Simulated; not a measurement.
System: HgPt, space group P4/mmm (No. 123).

The given structure:
```
CELL_PARAMETERS angstrom
2.97100 0.00000 0.00000
0.00000 2.97100 0.00000
0.00000 0.00000 3.82500
ATOMIC_POSITIONS crystal
Hg 0.00000 0.00000 0.00000
Pt 0.50000 0.50000 0.50000
```

Method: all atoms of one element of a crystal moved along a line, all else fixed, by plane-wave density functional theory with PAW datasets, free energies less that of the undisturbed cell; scalar-relativistic. Level: LDA, no spin polarisation.

wave cutoff 420 eV; k mesh 16×16×12; occupations Gaussian; smearing width 0.15 eV; k shift (0, 0, 0) (mesh steps); start as given; moved element Pt; direction (0.7071, −0.7071, 0) (Cartesian unit vector).

What does the calculation give for the energy change against displacement? The displacement takes the values −0.20, −0.10, 0.00, 0.15 Å.

The energy rises on both sides of the starting structure, which is therefore the lowest of these points. The energy change is 0.0825 eV/cell at displacement −0.20 Å and 0.0457 eV/cell at 0.15 Å; the lowest computed point is at displacement 0.00 Å (0.0000 eV/cell).

| displacement (Å) | energy change (eV/cell) |
| --- | --- |
| −0.20 | 0.0825 |
| −0.10 | 0.0201 |
| 0.00 | 0.0000 |
| 0.15 | 0.0457 |

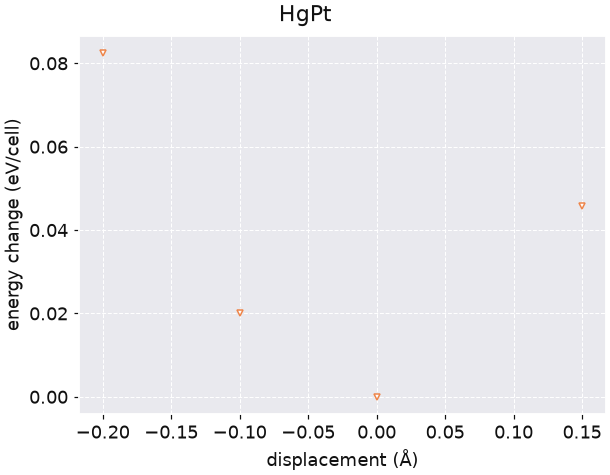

Note: reference crystal is not relaxed.

Timing: 4 of the runs behind this (LDA single point; inputs of 2 atoms) needed 15 to 33 s of wall time each, on one thread (processor not recorded). The program was a development build.
